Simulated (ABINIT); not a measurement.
**Phonon bands calculation, with input and output: YTe (part 3 of 4)**

The same run, continued: YTe (Fm-3m, 2 atoms in the cell); Kohn-Sham DFT of a periodic cell, LDA, HGH LDA, no spin polarisation (ABINIT 10.8.3); cutoff 489.81 eV, 4×4×4 k-mesh, fermi-dirac of 0.05 eV. The structure derives from an entry of the Crystallography Open Database.

Geometry of the input (Å; fractional positions):
```
0.0000  2.9823  2.9823
2.9823  0.0000  2.9823
2.9823  2.9823  0.0000
Te 0.0000  0.0000  0.0000
Y  0.5000  0.5000  0.5000
```

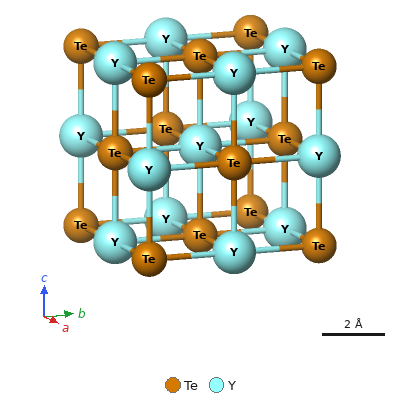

**Figure 1.** The structure (ball-and-stick view of the cell 4 times as large as that of the calculation, set on its symmetry axes, seen slightly off an axis). An atom can appear more than once, as a periodic image.

## Output, continued
```
     iter   2DEtotal(Ha)        deltaE(Ha) residm    vres2
-ETOT  1   54.458851492630     -1.743E+02 2.379E+00 1.050E+05
 ETOT  2   4.5895502212110     -4.987E+01 2.554E-01 5.181E+02
 ETOT  3   4.3023380396986     -2.872E-01 1.086E-02 3.869E+01
 ETOT  4   4.2805868584744     -2.175E-02 4.793E-04 3.910E-01
 ETOT  5   4.2802107584333     -3.761E-04 1.719E-05 5.880E-03
 ETOT  6   4.2802067882962     -3.970E-06 8.494E-07 5.786E-04
 ETOT  7   4.2802067287028     -5.959E-08 3.291E-08 3.464E-04
 ETOT  8   4.2802066536325     -7.507E-08 2.053E-09 1.987E-07
 ETOT  9   4.2802066535746     -5.790E-11 7.550E-11 5.437E-10
 ETOT 10   4.2802066535735     -1.080E-12 4.738E-12 2.055E-11

 At SCF step   10       vres2   =  2.06E-11 < tolvrs=  1.00E-10 =>converged.
================================================================================

 ----iterations are completed or convergence reached----

 Mean square residual over all n,k,spin=   24.386E-15; max=  47.379E-13

 2DEtotal=    0.4280206654E+01 Ha. Also 2DEtotal=    0.116470356463E+03 eV
    (2DErelax=   -2.2444312704E+02 Ha. 2DEnonrelax=    2.2872333370E+02 Ha)
    (  non-var. 2DEtotal :    4.2802066498E+00 Ha)

--------------------------------------------------------------------------------
 Perturbation wavevector (in red.coord.)   0.500000  0.000000  0.000000
 Perturbation : displacement of atom   2   along direction   1
 Found     2 symmetries that leave the perturbation invariant.
 symkpt : the number of k-points, thanks to the symmetries,
 is reduced to   144 .

--------------------------------------------------------------------------------

--------------------------------------------------------------------------------

 dfpt_looppert : total number of electrons, from k and k+q
  fully or partially occupied states are    9.000000E+00 and    9.000000E+00.
 Initialisation of the first-order wave-functions :
  ireadwf=   0

--- !BeginCycle
iteration_state: {dtset: 3, }
solver: {iscf: 7, nstep: 80, nline: 4, wfoptalg: 0, }
tolerances: {tolvrs: 1.00E-10, }
...

     iter   2DEtotal(Ha)        deltaE(Ha) residm    vres2
-ETOT  1   120.16254703403     -5.524E+01 1.667E+00 7.514E+05
 ETOT  2   4.4931763610674     -1.157E+02 2.931E-01 3.449E+04
 ETOT  3  -1.2227459300935     -5.716E+00 6.200E-02 3.382E+02
 ETOT  4  -1.2816886215257     -5.894E-02 1.802E-03 5.631E-01
 ETOT  5  -1.2818629424205     -1.743E-04 2.904E-05 8.550E-03
 ETOT  6  -1.2818651775125     -2.235E-06 1.169E-06 1.078E-04
 ETOT  7  -1.2818652107971     -3.328E-08 1.023E-07 7.522E-07
 ETOT  8  -1.2818652110335     -2.364E-10 4.419E-09 1.172E-08
 ETOT  9  -1.2818652110364     -2.842E-12 3.860E-10 7.581E-11

 At SCF step    9       vres2   =  7.58E-11 < tolvrs=  1.00E-10 =>converged.
================================================================================

 ----iterations are completed or convergence reached----

 Mean square residual over all n,k,spin=   82.850E-14; max=  38.599E-11

 2DEtotal=   -0.1281865211E+01 Ha. Also 2DEtotal=   -0.348813293728E+02 eV
    (2DErelax=   -1.7668432535E+02 Ha. 2DEnonrelax=    1.7540246014E+02 Ha)
    (  non-var. 2DEtotal :   -1.2818648778E+00 Ha)

--------------------------------------------------------------------------------
 Perturbation wavevector (in red.coord.)   0.500000  0.000000  0.000000
 Perturbation : displacement of atom   2   along direction   2
 The set of symmetries contains only one element for this perturbation.
 symkpt : not enough symmetry to change the number of k points.

--------------------------------------------------------------------------------

--------------------------------------------------------------------------------

 dfpt_looppert : total number of electrons, from k and k+q
  fully or partially occupied states are    9.000000E+00 and    9.000000E+00.
 Initialisation of the first-order wave-functions :
  ireadwf=   0

--- !BeginCycle
iteration_state: {dtset: 3, }
solver: {iscf: 7, nstep: 80, nline: 4, wfoptalg: 0, }
tolerances: {tolvrs: 1.00E-10, }
...

     iter   2DEtotal(Ha)        deltaE(Ha) residm    vres2
-ETOT  1   4.4153850761342     -1.594E+02 1.572E+00 5.527E+03
 ETOT  2   2.1124929408925     -2.303E+00 3.994E-02 1.809E+02
 ETOT  3   2.0470458795276     -6.545E-02 1.018E-03 3.596E+00
 ETOT  4   2.0456920219460     -1.354E-03 3.942E-05 4.099E-03
 ETOT  5   2.0456909026150     -1.119E-06 1.276E-06 7.303E-05
 ETOT  6   2.0456908798035     -2.281E-08 4.643E-08 9.517E-07
 ETOT  7   2.0456908795070     -2.965E-10 3.608E-09 3.437E-09
 ETOT  8   2.0456908795047     -2.416E-12 1.107E-10 3.789E-11

 At SCF step    8       vres2   =  3.79E-11 < tolvrs=  1.00E-10 =>converged.
================================================================================

 ----iterations are completed or convergence reached----

 Mean square residual over all n,k,spin=   89.279E-14; max=  11.066E-11

 2DEtotal=    0.2045690880E+01 Ha. Also 2DEtotal=    0.556660846621E+02 eV
    (2DErelax=   -1.6181022889E+02 Ha. 2DEnonrelax=    1.6385591977E+02 Ha)
    (  non-var. 2DEtotal :    2.0456908363E+00 Ha)

================================================================================

 ---- first-order wavefunction calculations are completed ----

 ==> Compute Derivative Database <==

  Dynamical matrix, in cartesian coordinates,
   if specified in the inputs, asr has been imposed
     j1       j2             matrix element
  dir pert dir pert     real part    imaginary part

   1    1   1    1         0.0717963919        -0.0000000002
   1    1   2    1        -0.0044147639         0.0000000002
   1    1   3    1        -0.0044147639         0.0000000002

   2    1   1    1        -0.0044147639         0.0000000002
   2    1   2    1         0.0717963919        -0.0000000002
   2    1   3    1         0.0044147639        -0.0000000002

   3    1   1    1        -0.0044147639         0.0000000002
   3    1   2    1         0.0044147639        -0.0000000002
   3    1   3    1         0.0717963919        -0.0000000002

   1    2   1    2         0.0060123069        -0.0000000000
   1    2   2    2         0.0261922081         0.0000000000
   1    2   3    2         0.0261922081         0.0000000000

   2    2   1    2         0.0261922081         0.0000000000
   2    2   2    2         0.0060123069        -0.0000000000
   2    2   3    2        -0.0261922081        -0.0000000000

   3    2   1    2         0.0261922081         0.0000000000
   3    2   2    2        -0.0261922081        -0.0000000000
   3    2   3    2         0.0060123069        -0.0000000000

  Phonon wavevector (reduced coordinates) :  0.50000  0.00000  0.00000
 Phonon energies in Hartree :
  -5.349131E-04  4.457724E-04  4.457724E-04  5.382269E-04  5.382269E-04
   5.887514E-04
 Phonon frequencies in cm-1    :
  -1.173998E+02  9.783573E+01  9.783573E+01  1.181271E+02  1.181271E+02
   1.292160E+02

================================================================================
== DATASET  4 ==================================================================

--- !DatasetInfo
iteration_state: {dtset: 4, }
dimensions: {natom: 2, nkpt: 256, mband: 13, nsppol: 1, nspinor: 1, nspden: 1, mpw: 1322, }
cutoff_energies: {ecut:  18.0, pawecutdg:  -1.0, }
electrons: {nelect:   9.00000000E+00, charge:   0.00000000E+00, occopt:   3.00000000E+00, tsmear:   1.83746611E-03, }
meta: {optdriver: 1, rfphon: 1, }
...

 mkfilename : getwfk/=0, take file _WFK from output of DATASET   1.

 Exchange-correlation functional for the present dataset will be:
  LDA: Perdew-Wang 92 LSD fit to Ceperley-Alder data - ixc=7
  J.P.Perdew and Y.Wang, PRB 45, 13244 (1992)

 Real(R)+Recip(G) space primitive vectors, cartesian coordinates (Bohr,Bohr^-1):
 R(1)=  0.0000000  5.6356838  5.6356838  G(1)= -0.0887204  0.0887204  0.0887204
 R(2)=  5.6356838  0.0000000  5.6356838  G(2)=  0.0887204 -0.0887204  0.0887204
 R(3)=  5.6356838  5.6356838  0.0000000  G(3)=  0.0887204  0.0887204 -0.0887204
 Unit cell volume ucvol=  3.5798914E+02 bohr^3
 Angles (23,13,12)=  6.00000000E+01  6.00000000E+01  6.00000000E+01 degrees
 setup1 : take into account q-point for computing boxcut.

 getcut: wavevector=  0.5000  0.5000  0.0000  ngfft=  32  32  32
         ecut(hartree)=     18.000   => boxcut(ratio)=   2.03763
--------------------------------------------------------------------------------

 ==>  initialize data related to q vector <==

 The list of irreducible perturbations for this q vector is:
    1)    idir= 1    ipert=   1
    2)    idir= 1    ipert=   2

================================================================================

 The perturbation idir=   2  ipert=   1 is
 symmetric of a previously calculated perturbation.
 So, its SCF calculation is not needed.

 The perturbation idir=   3  ipert=   1 is
 symmetric of a previously calculated perturbation.
 So, its SCF calculation is not needed.

 The perturbation idir=   2  ipert=   2 is
 symmetric of a previously calculated perturbation.
 So, its SCF calculation is not needed.

 The perturbation idir=   3  ipert=   2 is
 symmetric of a previously calculated perturbation.
 So, its SCF calculation is not needed.

--------------------------------------------------------------------------------
 Perturbation wavevector (in red.coord.)   0.500000  0.500000  0.000000
 Perturbation : displacement of atom   1   along direction   1
 Found     2 symmetries that leave the perturbation invariant.
 symkpt : the number of k-points, thanks to the symmetries,
 is reduced to   128 .

--------------------------------------------------------------------------------

--------------------------------------------------------------------------------

 dfpt_looppert : total number of electrons, from k and k+q
  fully or partially occupied states are    9.000000E+00 and    9.000000E+00.
 Initialisation of the first-order wave-functions :
  ireadwf=   0

--- !BeginCycle
iteration_state: {dtset: 4, }
solver: {iscf: 7, nstep: 80, nline: 4, wfoptalg: 0, }
tolerances: {tolvrs: 1.00E-10, }
...

     iter   2DEtotal(Ha)        deltaE(Ha) residm    vres2
-ETOT  1   347.83597796649      8.910E+01 3.153E+00 1.470E+06
 ETOT  2   8.9748898300376     -3.389E+02 4.620E-01 1.839E+04
 ETOT  3   4.8326458977542     -4.142E+00 1.020E-01 1.406E+03
 ETOT  4   4.5403516532687     -2.923E-01 3.670E-03 2.954E+00
 ETOT  5   4.5396689376460     -6.827E-04 1.262E-04 1.966E-02
 ETOT  6   4.5396633758381     -5.562E-06 3.989E-06 9.691E-05
 ETOT  7   4.5396633481456     -2.769E-08 2.916E-07 8.803E-07
 ETOT  8   4.5396633478915     -2.541E-10 7.672E-09 7.540E-09
 ETOT  9   4.5396633478910     -5.116E-13 6.803E-10 1.591E-10
 ETOT 10   4.5396633478904     -6.253E-13 1.855E-11 7.804E-13

 At SCF step   10       vres2   =  7.80E-13 < tolvrs=  1.00E-10 =>converged.
================================================================================

 ----iterations are completed or convergence reached----

 Mean square residual over all n,k,spin=   15.984E-14; max=  18.555E-12

 2DEtotal=    0.4539663348E+01 Ha. Also 2DEtotal=    0.123530532786E+03 eV
    (2DErelax=   -2.5419779070E+02 Ha. 2DEnonrelax=    2.5873745404E+02 Ha)
    (  non-var. 2DEtotal :    4.5396633656E+00 Ha)

--------------------------------------------------------------------------------
 Perturbation wavevector (in red.coord.)   0.500000  0.500000  0.000000
 Perturbation : displacement of atom   2   along direction   1
 Found     2 symmetries that leave the perturbation invariant.
 symkpt : the number of k-points, thanks to the symmetries,
 is reduced to   128 .

--------------------------------------------------------------------------------

--------------------------------------------------------------------------------

 dfpt_looppert : total number of electrons, from k and k+q
  fully or partially occupied states are    9.000000E+00 and    9.000000E+00.
 Initialisation of the first-order wave-functions :
  ireadwf=   0

--- !BeginCycle
iteration_state: {dtset: 4, }
solver: {iscf: 7, nstep: 80, nline: 4, wfoptalg: 0, }
tolerances: {tolvrs: 1.00E-10, }
...

     iter   2DEtotal(Ha)        deltaE(Ha) residm    vres2
-ETOT  1   55.048745605757     -1.163E+02 2.198E+00 2.283E+05
 ETOT  2   3.9042840800950     -5.114E+01 6.527E-02 3.075E+03
 ETOT  3   3.2158879088322     -6.884E-01 1.276E-02 2.282E+02
 ETOT  4   3.1688744313220     -4.701E-02 4.618E-04 5.894E-01
 ETOT  5   3.1687459989267     -1.284E-04 3.225E-05 3.353E-03
 ETOT  6   3.1687450161324     -9.828E-07 1.062E-06 1.463E-05
 ETOT  7   3.1687450119726     -4.160E-09 6.182E-08 1.340E-07
 ETOT  8   3.1687450119342     -3.840E-11 2.524E-09 2.179E-09
 ETOT  9   3.1687450119328     -1.421E-12 1.423E-10 3.917E-11

 At SCF step    9       vres2   =  3.92E-11 < tolvrs=  1.00E-10 =>converged.
================================================================================

 ----iterations are completed or convergence reached----

 Mean square residual over all n,k,spin=   10.695E-13; max=  14.231E-11

 2DEtotal=    0.3168745012E+01 Ha. Also 2DEtotal=    0.862259444347E+02 eV
    (2DErelax=   -1.6819070485E+02 Ha. 2DEnonrelax=    1.7135944986E+02 Ha)
    (  non-var. 2DEtotal :    3.1687450954E+00 Ha)

================================================================================

 ---- first-order wavefunction calculations are completed ----

 ==> Compute Derivative Database <==

  Dynamical matrix, in cartesian coordinates,
   if specified in the inputs, asr has been imposed
     j1       j2             matrix element
  dir pert dir pert     real part    imaginary part

   1    1   1    1         0.0664770567         0.0000000000
   1    1   1    2         0.0548663031        -0.0000000002

   2    1   2    1         0.0664770567         0.0000000000
   2    1   2    2         0.0548663031        -0.0000000002

   3    1   3    1         0.0764552519         0.0000000000
   3    1   3    2        -0.0575757593        -0.0000000002

   1    2   1    1         0.0548662869        -0.0000000001
   1    2   1    2         0.0581052371         0.0000000000

   2    2   2    1         0.0548662869        -0.0000000001
   2    2   2    2         0.0581052371         0.0000000000

   3    2   3    1        -0.0575757674         0.0000000001
   3    2   3    2         0.0416634052         0.0000000000

  Phonon wavevector (reduced coordinates) :  0.50000  0.50000  0.00000
 Phonon energies in Hartree :
  -7.622781E-05  1.929903E-04  1.929903E-04  7.691462E-04  7.791556E-04
   7.791556E-04
 Phonon frequencies in cm-1    :
  -1.673007E+01  4.235647E+01  4.235647E+01  1.688081E+02  1.710049E+02
   1.710049E+02

== END DATASET(S) ==============================================================
================================================================================

 -outvars: echo values of variables after computation  --------
            acell      7.9700605038E+00  7.9700605038E+00  7.9700605038E+00 Bohr
           etotal1    -9.9501725373E+00
           etotal2     3.6332240209E+00
           etotal3     2.0456908795E+00
           etotal4     3.1687450119E+00
            fcart1    -0.0000000000E+00 -0.0000000000E+00 -0.0000000000E+00
                      -0.0000000000E+00 -0.0000000000E+00 -0.0000000000E+00
            fcart2     0.0000000000E+00  0.0000000000E+00  0.0000000000E+00
                       0.0000000000E+00  0.0000000000E+00  0.0000000000E+00
            fcart3     0.0000000000E+00  0.0000000000E+00  0.0000000000E+00
                       0.0000000000E+00  0.0000000000E+00  0.0000000000E+00
            fcart4     0.0000000000E+00  0.0000000000E+00  0.0000000000E+00
                       0.0000000000E+00  0.0000000000E+00  0.0000000000E+00
            rprim      0.0000000000E+00  7.0710678120E-01  7.0710678120E-01
                       7.0710678120E-01  0.0000000000E+00  7.0710678120E-01
                       7.0710678120E-01  7.0710678120E-01  0.0000000000E+00
           strten1    -2.0666850567E-06 -2.0666850567E-06 -2.0666850567E-06
                       0.0000000000E+00  0.0000000000E+00  0.0000000000E+00
           strten2     0.0000000000E+00  0.0000000000E+00  0.0000000000E+00
                       0.0000000000E+00  0.0000000000E+00  0.0000000000E+00
           strten3     0.0000000000E+00  0.0000000000E+00  0.0000000000E+00
                       0.0000000000E+00  0.0000000000E+00  0.0000000000E+00
           strten4     0.0000000000E+00  0.0000000000E+00  0.0000000000E+00
                       0.0000000000E+00  0.0000000000E+00  0.0000000000E+00
           xangst      0.0000000000E+00  0.0000000000E+00  0.0000000000E+00
                       2.9822754480E+00  2.9822754480E+00  2.9822754480E+00
             xred      0.0000000000E+00  0.0000000000E+00  0.0000000000E+00
                       5.0000000000E-01  5.0000000000E-01  5.0000000000E-01
 Calculation completed.
```

## File anaddb.abo
```
.Version 10.8.3 of ANADDB
================================================================================

 -outvars_anaddb: echo values of input variables ----------------------

 Flags :
     ifcflag         1
 Miscellaneous information :
         asr         2
      chneut         0
 Interatomic Force Constants Inputs :
      dipdip         0
     dipquad         0
    quadquad         0
      ifcana         0
      ifcout         0
 Description of grid 1 :
        brav         1
       ngqpt         2         2         2
      nqshft         1
      q1shft
                     0.00000000E+00  0.00000000E+00  0.00000000E+00
 Phonon DOS information :
   dosdeltae  2.00000000E-05
    dossmear  4.55633525E-06
 Description of grid 2 (Fourier interp. or BZ sampling):
      ng2qpt        20        20        20
      ngrids         4
      q2shft         0.00000000E+00  0.00000000E+00  0.00000000E+00

================================================================================

 read the DDB information and perform some checks

  ==== Info on the Cryst% object ====
 Real(R)+Recip(G) space primitive vectors, cartesian coordinates (Bohr,Bohr^-1):
 R(1)=  0.0000000  5.6356838  5.6356838  G(1)= -0.0887204  0.0887204  0.0887204
 R(2)=  5.6356838  0.0000000  5.6356838  G(2)=  0.0887204 -0.0887204  0.0887204
 R(3)=  5.6356838  5.6356838  0.0000000  G(3)=  0.0887204  0.0887204 -0.0887204
 Unit cell volume ucvol=  3.5798914E+02 bohr^3
 Angles (23,13,12)=  6.00000000E+01  6.00000000E+01  6.00000000E+01 degrees
 Time-reversal symmetry is present
 Reduced atomic positions [iatom, xred, symbol]:
    1)    0.0000000  0.0000000  0.0000000  Te
    2)    0.5000000  0.5000000  0.5000000   Y

 DDB file with 5 blocks has been read.

================================================================================

 Calculation of the interatomic forces

       Homogeneous q point set in the B.Z.
 Grid q points  :        8
  1)   0.00000000E+00  0.00000000E+00  0.00000000E+00
  2)   5.00000000E-01  0.00000000E+00  0.00000000E+00
  3)   0.00000000E+00  5.00000000E-01  0.00000000E+00
  4)   5.00000000E-01  5.00000000E-01  0.00000000E+00
  5)   0.00000000E+00  0.00000000E+00  5.00000000E-01
  6)   5.00000000E-01  0.00000000E+00  5.00000000E-01
  7)   0.00000000E+00  5.00000000E-01  5.00000000E-01
  8)   5.00000000E-01  5.00000000E-01  5.00000000E-01

 The interatomic forces have been obtained

================================================================================

 Calculation of phonon density of states

 Average speed of sound partial sums:     0.2676245462E-03 (at units)

 Debye frequency from partial sums:     0.1469105492E-03 (Ha)
-Debye temperature from partial sums:     0.4639068232E+02 (K)

 Average speed of sound:     0.1114464551E-03 (at units)

 Debye frequency from DOS:     0.6117772140E-04 (Ha)
-Debye temperature from DOS:     0.1931839649E+02 (K)

================================================================================

 Treat the first list of vectors

 [... frequencies along the path: see the file of bands ...]
================================================================================

 anaddb : the run completed successfully.
```

Time and hardware: the ABINIT run behind this took 4.2 min on one thread of AMD EPYC 9R45 (Zen 5). The host was shared with other jobs, which can slow a run.
